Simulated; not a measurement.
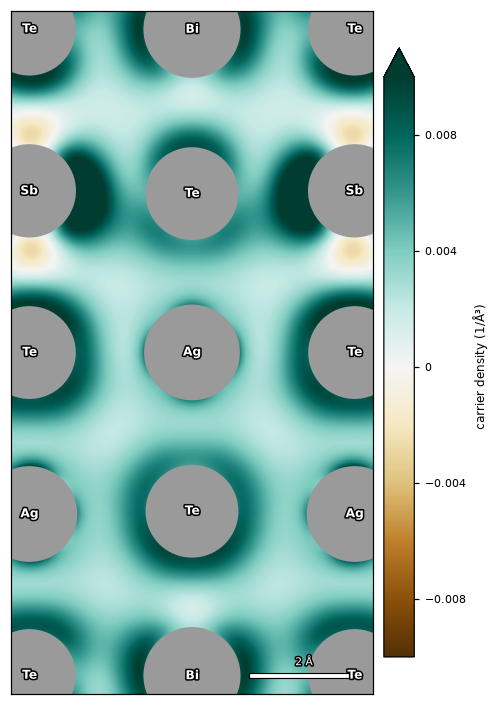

The picture shows: Ag₂BiSbTe₄. Where the extra electron sits when 0.25 electron is added to the 8-atom cell of the calculation (uniform compensating background, atoms fixed); the change of density for each carrier, counted positive where the carrier is: a map on the (100) plane of the conventional cell, with grey discs over the atomic cores. Cores are masked to 0.9 Å (Ag), 0.9 Å (Sb), 0.9 Å (Bi) and 0.9 Å (Te).

Space group I-4m2. The cell comes from a database of computed structures, not from a measurement.

Level of theory: DFT PBE, scalar-relativistic, plane waves, PAW.

Core electrons are frozen (PAW), so the fields are smoothed inside the atomic spheres.

### Describe the change of density.

Summed over atomic cells sized by the Bader volumes, the added electron divides as Te about 55 %, Sb about 15 %, Ag about 15 % and Bi about 10 %; these cells fill 20 % (Ag), 10 % (Sb), 10 % (Bi) and 60 % (Te) of the volume, so no element is strongly preferred.
- Over the whole cell, outside the cores, it is densest 1.0 Å from an antimony nucleus.
- The counter-flow of charge adds up to under 0.1 e for each carrier.
- These are shares of the net change, screening included; the states that take the carrier can be more concentrated.

Run times: of two timed runs behind this (inputs of 8 atoms), the shorter took 96 s of wall time and the longer 1.8 min, on 2 threads of Arm Neoverse N1. Launch command: `dft run input.yaml --threads 2 --pin off --max-ram 4096MiB --backend cpu --events-out ev --progress --plain --runs-dir out`. The hosts were shared with other jobs. The program was a development build.
